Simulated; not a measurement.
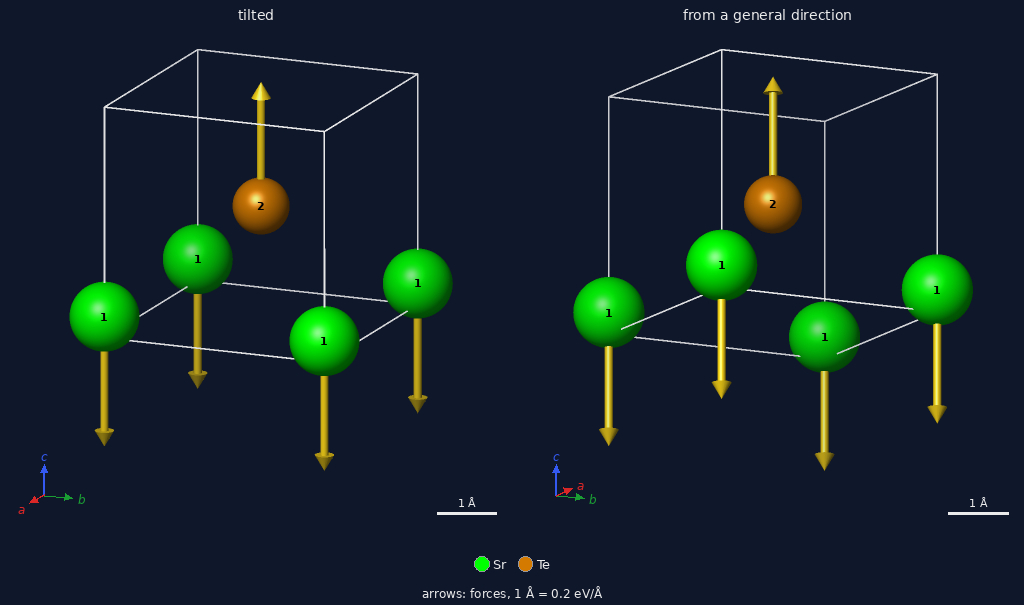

Drawn in the spheres-only manner and seen slightly off an axis and from a general direction. Lines trace the edges of the simulation cell. The arrows are the computed forces on the atoms.

System: SrTe. Setup: DFT PBEsol, scalar-relativistic, plane waves, PAW; a basis cut at 420 eV, the zone sampled with 8×8×8 points, Gaussian smearing of 0.03 eV, no spin polarisation.

Q: Are the atoms in equilibrium?

A: No. The atoms still feel forces of up to about 0.35 eV/Å, far above a usual threshold of 0.01 to 0.03 eV/Å.

Q: Where is the maximum force, and how large is it?

A: Sr1 and Te2, about 0.35 eV/Å.

The cell started as a structure listed in the Materials Project. The cell was then strained or its atoms displaced on purpose. It was the input of a calculation with the program.

Run time: the PBEsol single point behind this (2 atoms in its input) took 9.1 s on one thread (processor not recorded). The program was a development build.
